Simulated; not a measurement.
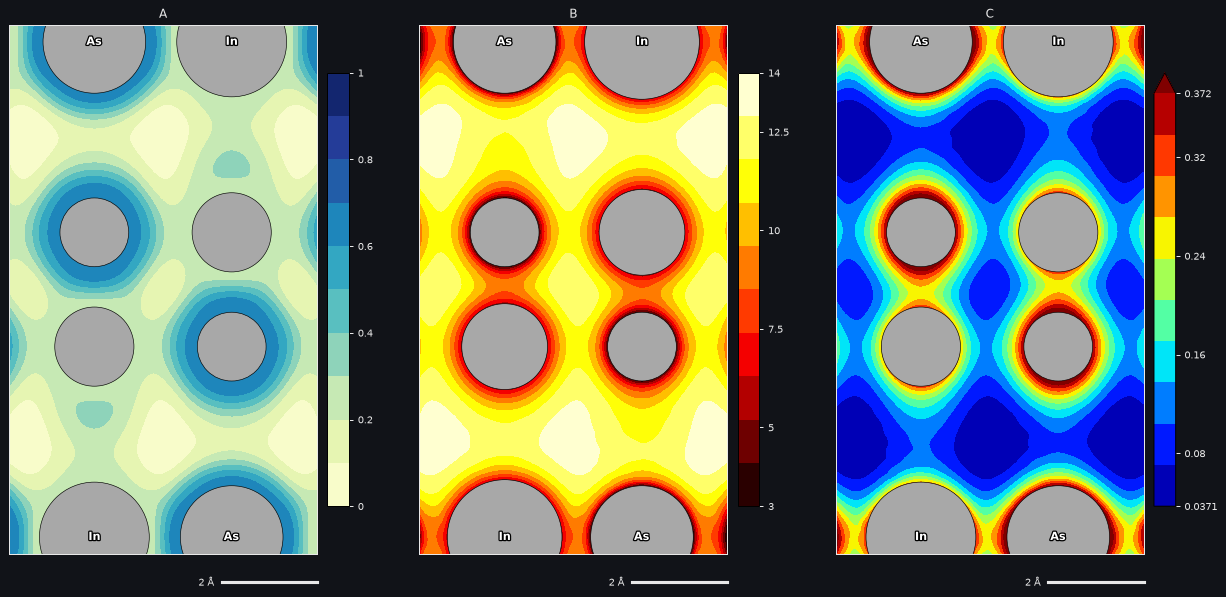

InAs: 3 fields on the (010) plane of the calculation cell, with unlabelled colour scales. Grey discs cover the atomic cores.

Space group Fm-3m; a structure from a database of computed crystals, not necessarily the ambient phase; PAW files of the earlier set (soft_1).

Method: DFT PBE, scalar-relativistic, plane waves, PAW.

Question: Which field does each panel show? The fields are: electron localisation function, electrostatic potential energy of an electron and valence pseudo-density.

Answer: Panel A: electron localisation function. Panel B: electrostatic potential energy of an electron (low next to the atoms, rising into the space between them). Panel C: valence pseudo-density. From the grid: In–As (2.88 Å): the density is about 0.26 e/Å³ at the midpoint; the ELF is about 0.45 at the midpoint and 0.20 at its lowest between the atoms.

Run time: the PBE single point behind this (10 atoms in its input) took 5.6 min on 2 threads of Intel Xeon at 2.5 GHz (Skylake/Cascade Lake), with a peak memory of 2.6 GiB. The host was shared, so the time is rough. The program was a development build.
